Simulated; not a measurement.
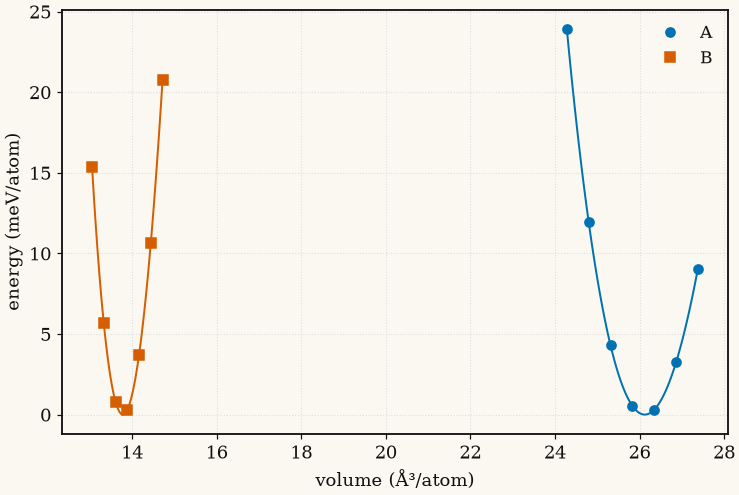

The figure compares two calculations of the energy against volume, each curve from its own zero. The first is for CaSe, space group Fm-3m (No. 225).

The cell holds 2 atoms.

Method: all-electron LAPW DFT, no spin polarisation; energies at scaled volumes of the given cell, shape and fractions fixed, counted from the fit's minimum, third-order Birch-Murnaghan fit. Level: r2SCAN.

```tsv
setting	value
k mesh	8×8×8
occupations	Fermi–Dirac
smearing width	0.05 eV
potentials	all electron LAPW, scalar relativistic
program settings	basis error eV/atom 0.001
```

In the second, Se is replaced by O on all its sites, which gives CaO in the same structure. The second calculation uses k mesh 10×10×10.

Q: Which of A and B is the second calculation, and what did the change do?

A: B. The equilibrium volume falls from 26.12 to 13.78 Å³/atom (−47 %) and the bulk modulus rises from 52.0 to 116.6 GPa (+124 %).

V0 and the bulk modulus come from third-order Birch–Murnaghan fits.

Of two timed runs behind this (r2SCAN equation of state; inputs of 2 atoms), the shorter took 49 s of wall time and the longer 57 s, on one thread of Arm Neoverse V1. The hosts were shared, so the times are rough. The program was a development build.
